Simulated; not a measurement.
System: pyrite-type RuS₂, space group Pa-3 (No. 205), 12 atoms in the cell.

```
Ru S
1.0
     5.61060    0.00000    0.00000
     0.00000    5.61060    0.00000
     0.00000    0.00000    5.61060
Ru S
4 8
Direct
  0.00000 0.50000 0.50000
  0.50000 0.50000 0.00000
  0.50000 0.00000 0.50000
  0.00000 0.00000 0.00000
  0.38831 0.11169 0.88831
  0.11169 0.88831 0.38831
  0.88831 0.38831 0.11169
  0.61169 0.61169 0.61169
  0.61169 0.88831 0.11169
  0.88831 0.11169 0.61169
  0.11169 0.61169 0.88831
  0.38831 0.38831 0.38831
```

PBEsol, built-in PAW, no spin polarisation, no spin-orbit coupling, 5×5×5 k mesh, 420 eV cutoff.

What does the calculation give for the electronic structure? The path is Γ–X–M–Γ–R–X|M–R.

A semiconductor. The gap along this path is 0.69 eV and indirect, from the valence-band top between Γ and X to the conduction-band bottom at Γ; the smallest direct gap is 0.93 eV, at Γ. At X the top valence band lies only 0.02 eV lower. The top valence band spans 0.7 eV and the lowest conduction band 1.8 eV. The direct gaps are 2.51 eV at M, 0.93 eV at Γ and 2.94 eV at R.

The PAW data sets were made with another functional. LDA, GGA and most meta-GGA functionals understate gaps. The cell is at −3 GPa in this functional.

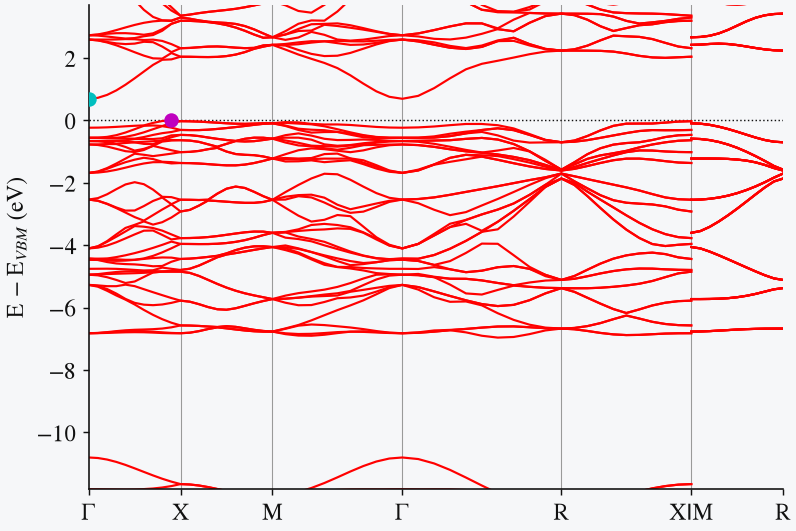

Band structure. Energies are counted from the top of the valence band.

Run time: the PBEsol band structure behind this (12 atoms in its input) took 21 s of wall time on 4 threads of Arm Neoverse V1, with a peak memory of 0.84 GiB. Launch command: `dft run input.yaml --threads 4 --pin off --max-ram 11264MiB --backend cpu --events-out ev --progress --plain --runs-dir out`. The host was shared, so the time is rough. The program was a development build.
